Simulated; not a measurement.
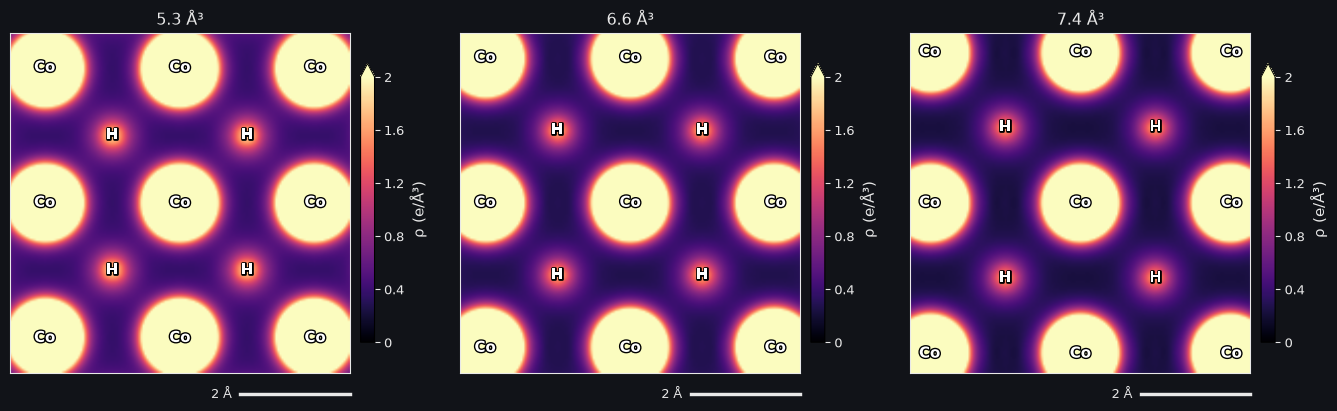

CoH. The valence charge density (pseudo) of cells scaled evenly to different volumes (given per atom above each panel), on the (011) plane of each (indices in the axes of the cell below), at one length scale and on one colour scale.

A structure from a database of computed crystals, not necessarily the ambient phase; computed without spin polarisation.

Level of theory: DFT, PBE, PAW with the program's default frozen-core files, scalar-relativistic.

In a PAW calculation such maps are meaningful between the atoms, not at the nuclei.

The largest cell:

```
CELL_PARAMETERS angstrom
0.00000 1.94750 1.94750
1.94750 0.00000 1.94750
1.94750 1.94750 0.00000
ATOMIC_POSITIONS crystal
Co 0.00000 0.00000 0.00000
H 0.50000 0.50000 0.50000
```

| volume (Å³/atom) | Co–H contact in the plane (Å) | ρ at its midpoint (e/Å³) | pressure (GPa) | 
| --- | --- | --- | --- |
| 5.32 | 1.746 | 0.808 | 50.6 | 
| 5.95 | 1.812 | ? | ? | 
| 6.57 | 1.873 | 0.566 | −11.4 | 
| 7.39 | 1.947 | 0.466 | −27.0 | 

Q: What values belong in the row with question marks?

A: Over the known rows ln ρ falls by 2.75 per Å of Co–H distance (a least-squares line), which gives 0.673 e/Å³ at 1.812 Å; the calculation gives 0.669 e/Å³. For the pressure, a straight line in volume between the neighbouring rows gives 19.4 GPa; the calculation gives 11.2, lower because pressure rises ever faster on compression.

Run times: 4 timed runs behind this (inputs of 2 atoms) needed 1.4 to 1.6 s of wall time each, on one thread of AMD EPYC 7B13 (Zen 3). Launch command: `dft run input.yaml --threads 1 --pin off --max-ram 3072MiB --backend cpu --events-out ev --progress --plain --runs-dir out`. The hosts were shared with other jobs. The program was a development build.
